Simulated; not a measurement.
**AlGaN$_{2}$: 6 runs along one coordinate**

System: AlGaN$_{2}$ (4 atoms in the cell).
Method: DFT r2SCAN, scalar-relativistic, plane waves, PAW, no spin polarisation.

The 6 runs differ only in the geometry, by a shift of atoms along one path in a fixed cell. The shift s is measured from run 4: N4 moves along the Cartesian direction (0.00, −1.00, 0.00), and Al1, Ga2 and N3 with it in fixed proportion. The structure derives from a Materials Project entry.

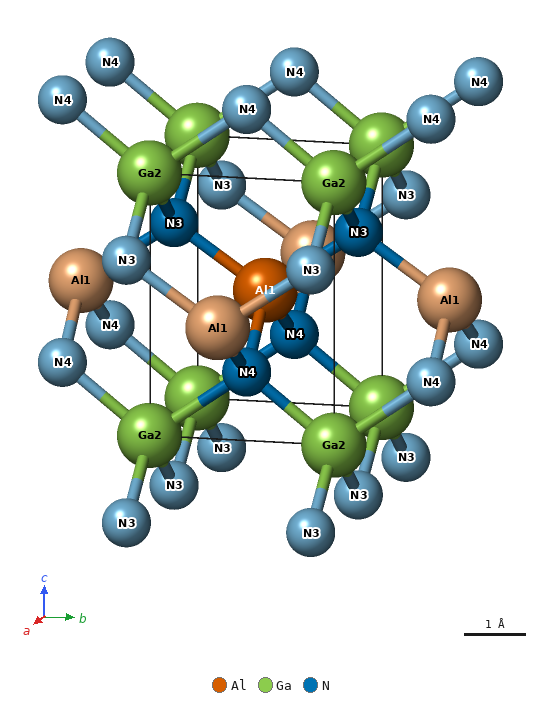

Figure 1. The structure of run 4 (ball-and-stick view of the cell of the calculation, seen slightly off an axis; neighbours outside the cell are drawn fainter; atoms are numbered from 1 in the order of the input). An atom can appear more than once, as a periodic image.

## Input of run 4
```yaml
crystal:
  lattice:
    - [3.13852642, 0.0, 0.0]
    - [0.0, 3.13852642, 0.0]
    - [0.0, 0.0, 4.4223567276]
  atoms:
    - { symbol: Al, position: [0.4998853148, 0.4958227241, 0.5] }
    - { symbol: Ga, position: [-9.10384e-05, -0.0033159692, 0.0] }
    - { symbol: "N", position: [0.500656069, 0.000656069, 0.7390831705] }
    - { symbol: "N", position: [1.80121e-05, 0.523896558, 0.2609168295] }
basis:
  ecutwfc: 500
kpoints:
  mp_grid: { grid: [8, 8, 6] }
hamiltonian:
  xc: r2scan
scf:
  occupations: { method: gaussian, width: 0.05 }
output:
  forces: true
  stress: true
  eigenvalues: true
```

Command:
```bash
dft run input.yaml --threads 2 --pin off --max-ram 5120MiB --backend cpu --events-out ev --progress --plain --runs-dir out
```

Run 2 differs from it as follows:
```diff
-    - { symbol: Al, position: [0.4998853148, 0.4958227241, 0.5] }
-    - { symbol: Ga, position: [-9.10384e-05, -0.0033159692, 0.0] }
-    - { symbol: "N", position: [0.500656069, 0.000656069, 0.7390831705] }
-    - { symbol: "N", position: [1.80121e-05, 0.523896558, 0.2609168295] }
+    - { symbol: Al, position: [0.499713287, 0.4895568103, 0.5] }
+    - { symbol: Ga, position: [-0.000227596, -0.0082899229, 0.0] }
+    - { symbol: "N", position: [0.5016401725, 0.0016401725, 0.7390831705] }
+    - { symbol: "N", position: [4.50302e-05, 0.5597413951, 0.2609168295] }
```

## Results, with one run withheld

```tsv
run	shift s of N4 (Å)	free energy per atom, from the lowest run given (meV)	pressure (GPa)	gap on the mesh (eV)	force along the path (eV/Å)
1	−0.1500	130.03	4.13	2.92	4.938
2	−0.1125	?	?	?	?
3	−0.0375	28.83	1.01	3.20	2.328
4	0.0000	10.75	0.45	3.28	1.534
5	0.0375	0.00	0.12	3.34	0.761
6	0.2250	54.49	1.81	3.11	−3.153
```

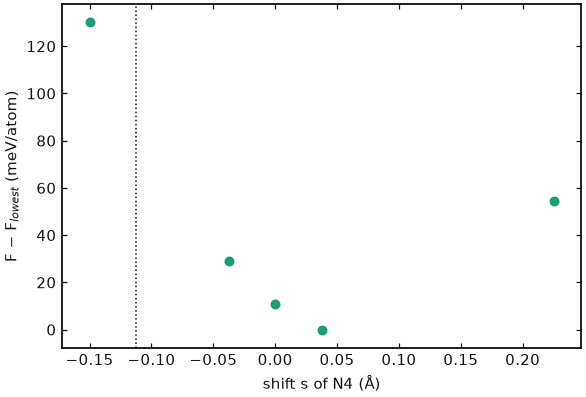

Figure 2. Free energy per atom of the runs given; the dotted line marks run 2.

Estimate the energy of run 2 from the others.

A cubic polynomial in the coordinate, fitted to the 5 runs given, misses them by at most 0.06 meV per atom. With x = s − 0.0150, it reads F = 5.5291 − 303.87 x + 2654.7 x² − 464.24 x³ (meV per atom). At run 2 it gives 88.39 meV per atom, and the run itself gives 88.08. The slope of the fit gives a force −dF/ds of 4.014 eV/Å along the path (summed over the atoms that move), and the printed forces give 4.021 eV/Å. The fit has its minimum at s = 0.0731 Å. The gap on the mesh lies between 2.92 eV (run 1) and 3.34 eV (run 5); run 2 has 3.02 eV. These are gaps of this functional on this mesh, which can miss the band edges; they aren't the measured gap.

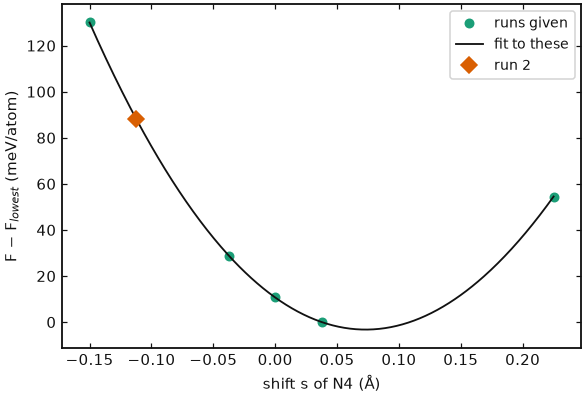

Figure 3. The fit and the withheld run.

## Output, shortened to warnings, some set-up lines, iterations and results (run 2)
```
Basis set: ecut = 500 eV, 1093 PW (Γ), exchange–correlation on 96×96×144 points (64 copies of the dense FFT grid, shifted against one another)
Symmetry: 1 space group operations
k-points: 196 of 384 (time reversal used)
Initial density: superposition of atomic densities (neutral atoms: chi_scale 0, normalization atom), corrected by the library's trained network
[...]
SCF iter   1: F=—  HF=-5104.340617 eV  |F-HF|=—  |Δ(HF+E_count)|=         —  Δρ=9.91e-3  dr2=2.59e-2  dr2_τ=2.56e-1  ethr=1.77e-3  ⟨swp⟩=5.4  Hψ=16974  notcnv=0
SCF iter   2: F=—  HF=-5104.441581 eV  |F-HF|=—  |Δ(HF+E_count)|=   1.01e-1  Δρ=4.41e-3  dr2=4.66e-3  dr2_τ=2.00e-4  ethr=9.97e-5  ⟨swp⟩=2.2  Hψ=8265  notcnv=0
SCF iter   3: F=—  HF=-5104.441424 eV  |F-HF|=—  |Δ(HF+E_count)|=   1.57e-4  Δρ=2.69e-3  dr2=1.14e-3  dr2_τ=6.18e-5  ethr=1.79e-5  ⟨swp⟩=2.0  Hψ=6095  notcnv=0
SCF iter   4: F=—  HF=-5104.441434 eV  |F-HF|=—  |Δ(HF+E_count)|=   9.36e-6  Δρ=5.98e-4  dr2=1.78e-4  dr2_τ=5.02e-5  ethr=4.39e-6  ⟨swp⟩=2.0  Hψ=5502  notcnv=0
SCF iter   5: F=—  HF=-5104.441391 eV  |F-HF|=—  |Δ(HF+E_count)|=   4.25e-5  Δρ=1.44e-4  dr2=9.03e-6  dr2_τ=7.09e-7  ethr=6.83e-7  ⟨swp⟩=2.1  Hψ=5638  notcnv=0
SCF iter   6: F=—  HF=-5104.441391 eV  |F-HF|=—  |Δ(HF+E_count)|=   5.73e-7  Δρ=7.42e-5  dr2=2.45e-6  dr2_τ=3.08e-7  ethr=3.47e-8  ⟨swp⟩=2.0  Hψ=5169  notcnv=0
SCF iter   7: F=—  HF=-5104.441390 eV  |F-HF|=—  |Δ(HF+E_count)|=   2.82e-7  Δρ=3.94e-5  dr2=6.82e-7  dr2_τ=3.13e-8  ethr=9.44e-9  ⟨swp⟩=2.1  Hψ=4414  notcnv=0
SCF iter   8: F=-5104.441390 eV  HF=-5104.441390 eV  |F-HF|=2.65e-9  |Δ(HF+E_count)|=   9.92e-8  Δρ=4.84e-6  dr2=7.20e-9  dr2_τ=1.61e-10  ethr=3.85e-10  ⟨swp⟩=3.0  Hψ=12955  …
SCF 1 converged in 8 iterations: F = -5104.441390 eV  dr2 = 7.20e-9
SCF converged after 8 iterations
Free energy (F): -5104.441390 eV
Harris-Foulkes:  -5104.441390 eV  (|F-HF|=2.65e-9)
Internal energy: -5104.441390 eV  (E = F + TS)
E sigma→0 (E₀):  -5104.441390 eV
Fermi energy:    9.972321 eV
--- Per-component energies (eV) ---
  E_band       = -12.318051
  E_kinetic    = 408.067125
  E_local      = -2482.515935  (includes V_loc(G=0)·N_el)
  E_nonlocal   = 530.582298
  E_hartree    = 1127.566329
  E_xc         = -220.833306
  E_vxc        = -263.103885  (∫ρ·V_xc dr)
  E_paw        = -2739.186036  (= ΣΔE_a)
  E_vpaw       = -474.758206  (= ΣTr[D̂ρ^β])
  E_aug_tail   = -0.000006  (compensation charges beyond the density's cutoff)
  E_vtau       = 14.279565  (kinetic-family band-sum trace: ∫τ·v_τ [+ j·A + Jᵃ·Aᵃ] dr)
  E_ewald      = -1727.349554
  E_core_change = -0.772307  (= ΣΔE_core)
  E_smearing   = -0.000000  (= −TS)
  E_closure    = -0.000000  (closes the sum)
  Σ components = -5104.441390   (vs F -5104.441390, Δ=0.00e0)
--- Forces (eV/Å), atoms counted from 1 ---
  atom   1  Al     0.02834146     1.12453597    -0.21140547
  atom   2  Ga     0.06045676     2.44281728    -1.15929212
  atom   3  N     -0.08911303    -0.08764071     0.06021786
  atom   4  N      0.00032404    -3.47973322     1.31049396
  max |Σ_I F_I| component: 2.07e-5 eV/Å
--- Stress (GPa, compression-positive) ---
       -0.875545      -0.046470       0.195013
       -0.046477       4.325062      -8.023458
        0.195012      -8.023429       5.089239
  P = ⅓ Tr σ = 2.8463 GPa (28.463 kbar)
```

Timing: 6 timed runs behind this (r2SCAN single point; inputs of 4 atoms) needed 15 to 20 s of wall time each (median 16 s), on 2 threads of Intel Xeon Platinum 8259CL (Skylake/Cascade Lake). The hosts were shared, so the times are rough. The program was a development build.
